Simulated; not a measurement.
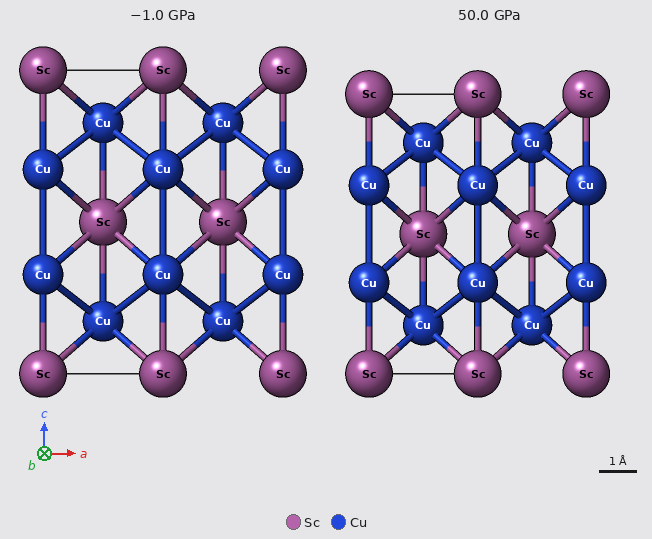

Solid ScCu₂ (set up in I4/mmm), relaxed (cell and atoms) at several target pressures. The picture shows the first and the last member. The picture is a ball-and-stick view of the conventional cell (2 times the calculation's cell), repeated 2 × 1 × 1 with one cell outlined, seen along the b axis. Lengths and directions refer to the drawn axes.

Computed with an electronic-structure code: DFT PBE, scalar-relativistic, plane waves, PAW. Settings: plane-wave cutoff 420 eV; k-point mesh 18 × 18 × 18 at −1.0 to 25.0, 20 × 20 × 20 at 50.0 GPa; occupations gaussian; smearing width 0.1 eV; no spin polarisation; cell and atoms relaxed; force threshold 0.008 eV/Å.

```tsv
pressure (GPa)	volume (Å³/atom)	a (Å)	c (Å)
−1.0	15.419	3.319	8.398
0.0	15.269	3.308	8.371
1.0	15.119	3.297	8.344
4.0	?	?	?
12.0	13.874	3.195	8.154
25.0	12.892	3.114	7.976
50.0	11.644	3.005	7.738
```

One row is withheld. What does the calculation give there?

Answer. Murnaghan's form V = V₀(1 + B′P/B₀)^(−1/B′), with V₀ = 15.269 Å³ from the row at zero pressure, fits the other rows with B₀ = 104 GPa and B′ = 3.92 (largest miss 0.009 Å³). At 4.0 GPa it gives 15.269 × (1 + 3.92 × 4.0/104)^(−1/3.92) = 14.732 Å³ per atom. The calculation gives 14.724 Å³/atom (a = 3.266 Å, c = 8.280 Å). The estimate is 0.008 Å³/atom too high. From the first member to the last: Sc–Sc 3.319 → 3.005 Å, Cu–Cu 2.678 → 2.429 Å, Cu–Sc 2.761 → 2.515 Å.

The whole series:

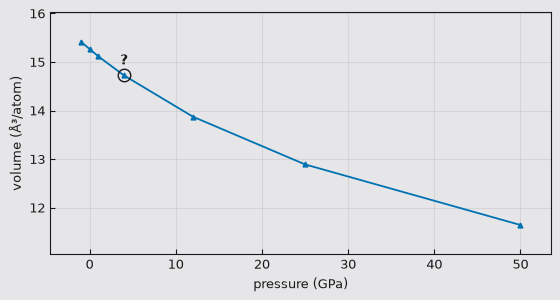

Timing: 7 of the runs behind this (inputs of 3 atoms) took 47 s to 2.4 min of wall time each (median 77 s), on one thread (processor not recorded). Of these: PBE cell relaxation, 2.3 min. The program was a development build.
